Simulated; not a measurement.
MoS$_{2}$: single-point calculation

System: MoS$_{2}$ (R3m, 3 atoms in the cell).
Method: DFT PBEsol, scalar-relativistic, plane waves, PAW, spin-polarised.

The structure derives from a Materials Project entry.

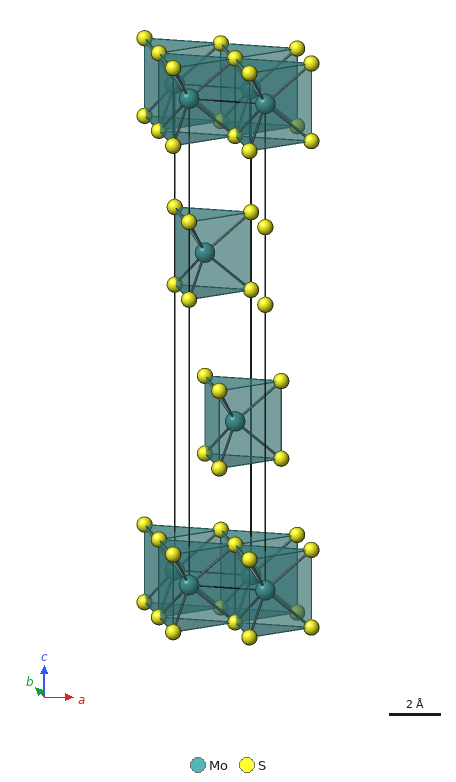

Figure 1. The input geometry (polyhedral view of the cell 3 times as large as that of the calculation, set on its symmetry axes, seen slightly off an axis; polyhedra are completed across the faces of the cell).

### Results in brief

- outcome: converged
- space group (tolerance 0.01 Å): R3m (160)
- electrons treated: 26
- free energy: −6670.1470 eV
- Fermi energy: 10.272 eV
- gap on the k-point mesh: 1.06 eV
- net moment of the cell: 0.00 μB
- integrated absolute moment: 0.00 μB
- pressure: −3.14 GPa
- largest force (length of the vector): 0.133 eV/Å
- hardware: 1 thread of Intel Xeon @ 2.50GHz (Skylake/Cascade Lake), 192 GiB of memory available, shared host
- wall time: 16 s
- peak memory: 0.4 GiB

### Remarks

The program warns: starting moments were lost or changed.

### Input
```yaml
crystal:
  lattice:
    - [1.5921519155, 0.919229337, 6.4820983796]
    - [-1.5921519155, 0.919229337, 6.4820983796]
    - [0.0, -1.838458674, 6.4820983796]
  atoms:
    - { symbol: Mo, position: [0.99977504, 0.99977504, 0.99977504], spin: 1.0 }
    - { symbol: S, position: [0.41293022, 0.41293022, 0.41293022] }
    - { symbol: S, position: [0.25329574, 0.25329574, 0.25329574] }
basis:
  ecutwfc: 420
kpoints:
  mp_grid: { grid: [6, 6, 6] }
hamiltonian:
  xc: pbesol
scf:
  occupations: { method: gaussian, width: 0.1 }
  lower_state_search: "off"
output:
  forces: true
  stress: true
  eigenvalues: true
  populations: true
magnetization:
  spin_polarized: true
```

Command:
```bash
dft run input.yaml --threads 1 --pin off --max-ram 2560MiB --backend cpu --events-out ev --progress --plain --runs-dir out
```

### Output
```
basis.fft_grid_basis auto: the FFT boxes are laid along the combinations [[1, 0, -1], [0, 1, -1], [0, 0, 1]] of the cell's own vectors, 3.184, 3.184 and 6.738 Å long. The dense box has 24×24×48 points. Along the cell's own vectors, as sized, it would have 48×48×48, 4.00 times as many. Of the 6 symmetry operations that the crystal satisfies within crystal.symmetry.tolerance (time reversal apart; of a slab, those that keep its plane) the dense box along the cell's own vectors carries 6, and the one as laid loses 4 of those. basis.fft_grid_basis: typed keeps the cell's own vectors: state it where this run's energies or levels are differenced outside the engine with another run's, or held beside a run that keeps those vectors.
Engine: dft, x86_64-unknown-linux-gnu
Pseudopotentials: kind: paw
Pseudopotential: Mo, paw, valence charge 14, recommended cutoff 420 eV (normal), Mo.paw
Pseudopotential: S, paw, valence charge 6, recommended cutoff 420 eV (normal), S.paw
Functional definition: PBEsol
  exchange = pbesol_x
  correlation = pbesol_c
Crystal: 3 atoms, lattice volume = 56.921 Å³
Basis set: ecut = 420 eV, 1155 PW (Γ), FFT grids on a1−a3, a2−a3, a3, exchange–correlation on 48×48×96 points (8 copies of the dense FFT grid, shifted against one another)
Bands: 18, of which v1, the nominal top of the filled ones, is band 13 counted from 1 (12 counted from 0)
Symmetry: 6 space group operations
Space group: R3m (ITA 160), of the structure as read, at distance tolerance 3.8e-5 Å
Magnetic group: BNS 160.65 (UNI 1295), of the structure as read, at distance tolerance 3.8e-5 Å
k-points: 32 of 216 (time reversal used)
Non-local potential: Mo, projectors of the file, l = 0: 3, l = 1: 2, l = 2: 2, l = 3: 1
Non-local potential: S, projectors of the file, l = 0: 2, l = 1: 2, l = 2: 2
PAW form: soft (Blöchl's): semilocal exchange-correlation on the pseudo side does not see the compensation charge
PAW frozen core: Mo, regenerated for the run's functional, and the local potential with it (the file was generated under x = pbe(κ = 0.804, μ = 0.2195149727645171), c = pbe(β = 0.06672455060314922))
PAW frozen core: S, regenerated for the run's functional, and the local potential with it (the file was generated under x = pbe(κ = 0.804, μ = 0.2195149727645171), c = pbe(β = 0.06672455060314922))
PAW one-centre angular grid: Mo, 590 points (default); XC on 64 Gauss nodes
PAW one-centre angular grid: S, 110 points (default); XC on 64 Gauss nodes
Initial density: superposition of atomic densities (chi_scale 0.1, normalization cell)
Starting moments: Σ|m| = 1 μB on 1 of 3 sites
Initial wavefunctions: pseudopotential atomic-orbital guess
Functional: x = pbesol(κ = 0.804, μ = 0.12345679012345678), c = pbesol(β = 0.046)
SCF iter   1: F=—  HF=-6671.486916 eV  |F-HF|=—  |Δ(HF+E_count)|=         —  Δρ=6.46e-2 (↑6.46e-2 ↓3.04e-2)  dr2=6.28e0  dr2_m=3.75e-1  M=0.000 μB ∫|m|=0.215 μB  β_m=0.30  ethr=3.10e-3  ⟨swp⟩=5.6  Hψ=6173  notcnv=0
preconditioner: auto → none  [insulator: Δε(μ)=0.650 eV  Ē_g=9.629 eV  σ=0.100 eV  W_gap=1.00  n_scr=16 (ndim 8)  ℏωp=20.9 eV  f_vac=0.016  D(μ)=0.00/eV (n_scr^D=0)  ε∞_Penn≈5.7]
SCF iter   2: F=—  HF=-6670.624506 eV  |F-HF|=—  |Δ(HF+E_count)|=   8.62e-1  Δρ=3.50e-2 (↑1.89e-2 ↓3.50e-2)  dr2=3.36e0  dr2_m=1.75e-1  M=0.002 μB ∫|m|=0.234 μB  β_m=0.30  ethr=3.10e-3  ⟨swp⟩=3.1  Hψ=3019  notcnv=0  defer=62
SCF iter   3: F=—  HF=-6670.198030 eV  |F-HF|=—  |Δ(HF+E_count)|=   4.26e-1  Δρ=2.40e-2 (↑2.40e-2 ↓1.36e-2)  dr2=4.47e-1  dr2_m=9.99e-2  M=0.000 μB ∫|m|=0.165 μB  β_m=0.30  ethr=3.10e-3  ⟨swp⟩=3.0  Hψ=2209  notcnv=0  defer=61
SCF iter   4: F=—  HF=-6670.133185 eV  |F-HF|=—  |Δ(HF+E_count)|=   6.48e-2  Δρ=1.26e-2 (↑1.02e-2 ↓1.26e-2)  dr2=3.66e-2  dr2_m=5.24e-2  M=0.000 μB ∫|m|=0.139 μB  β_m=0.30  ethr=1.72e-3  ⟨swp⟩=2.2  Hψ=1882  notcnv=0  defer=61
SCF iter   5: F=—  HF=-6670.136072 eV  |F-HF|=—  |Δ(HF+E_count)|=   2.89e-3  Δρ=8.44e-3 (↑8.44e-3 ↓6.58e-3)  dr2=8.64e-3  dr2_m=2.87e-2  M=0.000 μB ∫|m|=0.109 μB  β_m=0.30  ethr=1.41e-4  ⟨swp⟩=2.1  Hψ=1946  notcnv=0  defer=61
SCF iter   6: F=—  HF=-6670.140022 eV  |F-HF|=—  |Δ(HF+E_count)|=   3.95e-3  Δρ=5.77e-3 (↑5.23e-3 ↓5.77e-3)  dr2=3.54e-4  dr2_m=1.57e-2  M=0.000 μB ∫|m|=0.088 μB  β_m=0.30  ethr=3.32e-5  ⟨swp⟩=1.6  Hψ=1368  notcnv=0  defer=61
SCF iter   7: F=—  HF=-6670.142909 eV  |F-HF|=—  |Δ(HF+E_count)|=   2.89e-3  Δρ=4.18e-3 (↑4.18e-3 ↓4.01e-3)  dr2=5.71e-5  dr2_m=8.76e-3  M=0.000 μB ∫|m|=0.070 μB  β_m=0.30  ethr=1.36e-6  ⟨swp⟩=2.0  Hψ=1918  notcnv=0  defer=61
Mixer restart at iter 7: flushing history
spin-set hold released at iteration 7 (site moments contracting): the magnetisation degrees of freedom join the quasi-Newton model from the next iteration; the mixer history was flushed
SCF iter   8: F=—  HF=-6670.144597 eV  |F-HF|=—  |Δ(HF+E_count)|=   1.69e-3  Δρ=3.14e-3 (↑3.00e-3 ↓3.14e-3)  dr2=5.61e-5  dr2_m=4.92e-3  M=0.000 μB ∫|m|=0.056 μB  β_m=0.65  ethr=2.20e-7  ⟨swp⟩=2.1  Hψ=1711  notcnv=0  defer=61
SCF iter   9: F=—  HF=-6670.149957 eV  |F-HF|=—  |Δ(HF+E_count)|=   5.36e-3  Δρ=2.07e-3 (↑2.07e-3 ↓1.35e-3)  dr2=2.15e-2  dr2_m=7.24e-5  M=0.000 μB ∫|m|=0.012 μB  β_m=0.40  ethr=2.16e-7  ⟨swp⟩=3.5  Hψ=2543  notcnv=0  defer=61  recentre
SCF iter  10: F=—  HF=-6670.146953 eV  |F-HF|=—  |Δ(HF+E_count)|=   3.00e-3  Δρ=2.92e-4 (↑2.80e-4 ↓2.92e-4)  dr2=2.14e-6  dr2_m=4.24e-5  M=0.000 μB ∫|m|=0.010 μB  β_m=0.70  ethr=2.16e-7  ⟨swp⟩=3.4  Hψ=2640  notcnv=0  defer=61
SCF iter  11: F=—  HF=-6670.147003 eV  |F-HF|=—  |Δ(HF+E_count)|=   4.93e-5  Δρ=1.31e-4 (↑1.27e-4 ↓1.31e-4)  dr2=1.11e-5  dr2_m=8.09e-6  M=0.000 μB ∫|m|=0.004 μB  β_m=0.85  ethr=8.24e-9  ⟨swp⟩=3.1  Hψ=2304  notcnv=0  defer=61
SCF iter  12: F=—  HF=-6670.147042 eV  |F-HF|=—  |Δ(HF+E_count)|=   3.96e-5  Δρ=1.33e-4 (↑1.29e-4 ↓1.33e-4)  dr2=1.67e-4  dr2_m=6.56e-7  M=0.000 μB ∫|m|=0.001 μB  β_m=0.55  ethr=8.24e-9  ⟨swp⟩=3.1  Hψ=2415  notcnv=0  defer=61  recentre
SCF iter  13: F=—  HF=-6670.147012 eV  |F-HF|=—  |Δ(HF+E_count)|=   3.01e-5  Δρ=7.58e-6 (↑7.58e-6 ↓7.18e-6)  dr2=4.81e-9  dr2_m=2.77e-8  M=0.000 μB ∫|m|=0.000 μB  β_m=0.68  ethr=8.24e-9  ⟨swp⟩=3.0  Hψ=2292  notcnv=0  defer=61
iter 14 did not close the SCF: its close was put off for a magnetic moment that had not settled (scf_convergence_deferred on its scf_iter line)
SCF iter  14: F=-6670.147012 eV  HF=-6670.147012 eV  |F-HF|=7.29e-10  |Δ(HF+E_count)|=   5.45e-8  Δρ=2.71e-6 (↑2.39e-6 ↓2.71e-6)  dr2=6.22e-9  dr2_m=2.67e-9  M=0.000 μB ∫|m|=0.000 μB  β_m=0.65  ethr=1.85e-11  ⟨swp⟩=7.7  Hψ=5242  notcnv=0
iter 15 did not close the SCF: its close was put off for a magnetic moment that had not settled (scf_convergence_deferred on its scf_iter line)
SCF iter  15: F=-6670.147012 eV  HF=-6670.147012 eV  |F-HF|=4.73e-11  |Δ(HF+E_count)|=   3.28e-9  Δρ=4.80e-7 (↑4.80e-7 ↓4.78e-7)  dr2=1.36e-10  dr2_m=1.03e-10  M=0.000 μB ∫|m|=0.000 μB  β_m=0.65  ethr=1.85e-11  ⟨swp⟩=1.5  Hψ=3490  notcnv=0
SCF iter  16: F=-6670.147012 eV  HF=-6670.147012 eV  |F-HF|=1.64e-11  |Δ(HF+E_count)|=  1.35e-10  Δρ=1.76e-7 (↑1.55e-7 ↓1.76e-7)  dr2=6.82e-13  dr2_m=1.39e-11  M=0.000 μB ∫|m|=0.000 μB  ethr=1.00e-12  ⟨swp⟩=1.0  Hψ=3068  notcnv=0
WARN: the starting moments were not kept: the SCF closed with an absolute magnetisation of 3.0e-6 μB, where they sum to 1 μB in size (1 site). That is at most 0.1 of that sum. Measured as dr2_m measures the in/out step, that magnetisation stands 9.9e-13 eV from none, at or under the dr2_threshold of 1.0e-7 eV: it is no larger than a step whose dr2_m would equal this threshold. The system may hold no moment; this SCF shows only that its start led to no more than that. To try another start: raise the starting moments (crystal.atoms[].spin, magnetization.per_species, magnetization.initial_magnetization, or on a non-collinear deck that types none of these the spinor_matrix: blocks that start its atoms; where the total moment is fixed, keep their sum and leave initial_magnetization as it is; typed ones take the place of any that the run laid by itself, positive ones on a crystal's lanthanoids without a Hubbard term where scf.initial_density.shell_occupations: [] is typed) or, if the notice of its spin-set hold's release reads "site moments contracting" or "site moments show no strong build", lengthen the hold (scf.mixing.spin_hold: { on: { confirm: 4 } }). Each may lead to a state that holds a moment. A second SCF, from the converged charge density, with the starting moments and any scf.initial_density.shell_occupations laid on it anew, would have followed, and was not run: the deck does not ask for one (magnetization.retry_lost_moments is false, the default). To let it run, set magnetization.retry_lost_moments: true and run the deck again, where that key's refused combinations let it; where memory then withholds it, that run's warning says so.
SCF 1 converged in 16 iterations: F = -6670.147012 eV  dr2 = 6.82e-13
  greatest PAW one-centre occupation: 0.999 electrons in one spin orbital (limit 2), on the Mo atom at site 0 (counted from 0), in its partial waves of l = 0
```

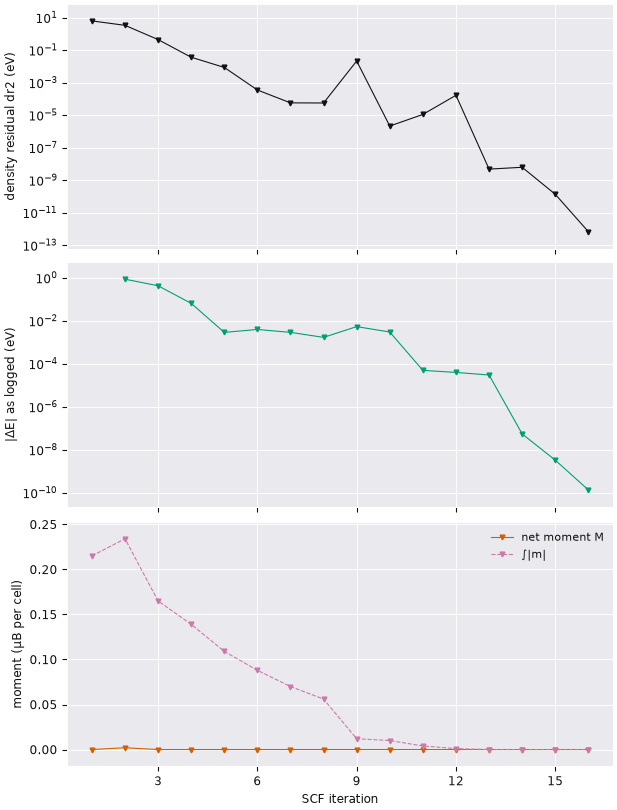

Figure 2. Convergence of the self-consistent field: density residual dr2, size of the energy change and magnetic moment against the SCF iteration. The residual falls unevenly and jumps up by a factor of two or more 3 times on the way down. The net moment stays at 0.0 μB per cell, and ∫|m| falls to zero.

```
SCF converged after 16 iterations
Magnetization: 0.0000 μB (13.0000 up, 13.0000 down)
Absolute magnetization: 0.0000 μB (∫|ρ↑−ρ↓|, with the PAW one-centre terms)
Spin contamination: 0.0000 ħ² per cell (⟨S²⟩ above its minimum at these occupations)
Per-site moments (μB) at R_I (Å): [(-7.576492811664274e-7, 0.9924736809673961), (8.071143538172861e-8, 0.9925213576151553), (8.02391116652111e-8, 0.9924736809673961)]
Free energy (F): -6670.147012 eV
Harris-Foulkes:  -6670.147012 eV  (|F-HF|=1.64e-11)
Internal energy: -6670.147012 eV  (E = F + TS)
E sigma→0 (E₀):  -6670.147012 eV
Fermi energy:    10.271804 eV
--- Per-component energies (eV) ---
  E_band       = -182.465538
  E_kinetic    = 654.653154
  E_local      = -2208.597794  (includes V_loc(G=0)·N_el)
  E_nonlocal   = 201.305525
  E_hartree    = 864.215677
  E_xc         = -374.993014
  E_vxc        = -403.663593  (∫ρ·V_xc dr)
  E_paw        = -4311.798157  (= ΣΔE_a)
  E_vpaw       = -154.594199  (= ΣTr[D̂ρ^β])
  E_aug_tail   = 0.000036  (compensation charges beyond the density's cutoff)
  E_ewald      = -1495.265637
  E_core_change = 0.333198  (= ΣΔE_core)
  E_smearing   = -0.000000  (= −TS)
  E_closure    = 0.000000  (closes the sum)
  Σ components = -6670.147012   (vs F -6670.147012, Δ=0.00e0)
--- Forces (eV/Å), atoms counted from 1 ---
  atom   1  Mo    -0.00000000     0.00000000    -0.00123591
  atom   2  S     -0.00000000     0.00000000    -0.13164716
  atom   3  S      0.00000000    -0.00000000     0.13288345
  max |Σ_I F_I| component: 3.83e-7 eV/Å
--- Stress (GPa, compression-positive) ---
       -3.909743       0.000000      -0.000000
        0.000000      -3.909743       0.000000
       -0.000000       0.000000      -1.590076
  P = ⅓ Tr σ = -3.1365 GPa (-31.365 kbar)
--- Band table (eV; the first three rows and the last of 64) ---
  k-point 0 ↑: bands = ["-51.5716", "-25.7489", "-25.5319", "-25.5319", "-4.9847", "-3.4480", "3.1940", "6.5228", "6.5228", "7.6394", "7.6394", "8.3475", "8.8272", "11.9285", "11.9285", "12.2778", "12.2778", "15.1565"]
  k-point 1 ↑: bands = ["-51.5622", "-25.7300", "-25.6281", "-25.5538", "-4.5817", "-3.3081", "3.6308", "5.7668", "6.4830", "6.9371", "7.0862", "8.5260", "8.7756", "11.3443", "11.8909", "11.9061", "12.5195", "16.5971"]
  k-point 2 ↑: bands = ["-51.5433", "-25.8162", "-25.6918", "-25.5973", "-3.6408", "-2.9871", "3.7948", "5.0118", "5.2147", "6.2846", "7.8126", "7.8328", "8.1611", "11.3378", "11.4489", "12.8318", "13.2260", "16.7227"]
  k-point 31 ↓: bands = ["-51.5716", "-25.7489", "-25.5319", "-25.5319", "-4.8517", "-3.6787", "3.8476", "6.5160", "6.5160", "6.6884", "7.6528", "7.6528", "9.7515", "11.9764", "11.9764", "12.2106", "12.2106", "15.3286"]
--- Löwdin populations: 3 sites ---
  site symbol       q [e]    m [muB]
     0     Mo     13.6887    -0.0000
     1      S      6.0541     0.0000
     2      S      6.0524     0.0000
  spilling = 0.007876 (of n_electrons = 26.000000)
```

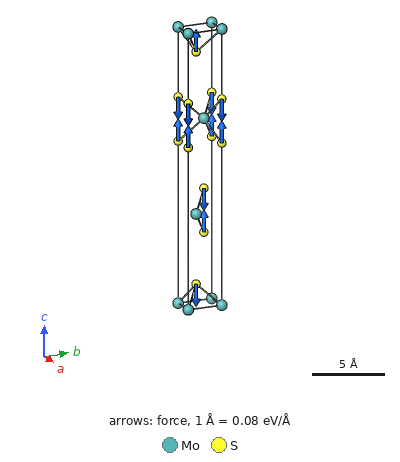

Figure 3. Forces on the atoms as blue arrows (ball-and-stick view of the cell 3 times as large as that of the calculation, set on its symmetry axes, seen slightly off an axis); the smallest are left out. The largest act on S2, S3 (0.13 eV/Å). Atoms are counted from 1 in the order of the input and aren't labelled in the picture. The geometry is not a stationary point of this energy.

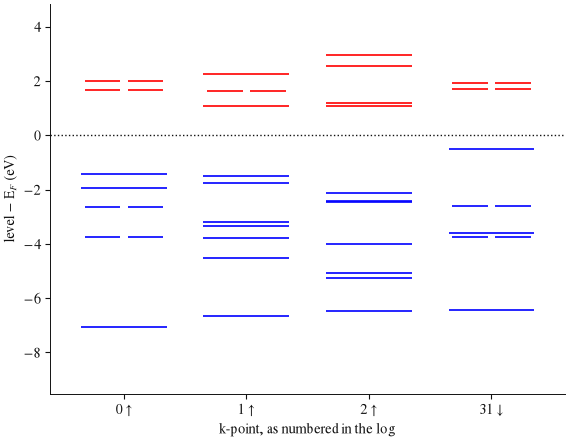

Figure 4. Kohn–Sham levels near the Fermi level (dotted) at the few k-points that the log prints; levels within 0.02 eV of each other stand side by side. Among these points the highest filled and lowest empty levels are 1.59 eV apart; the gap on the full mesh, 1.06 eV, has an edge at a point that isn't printed.
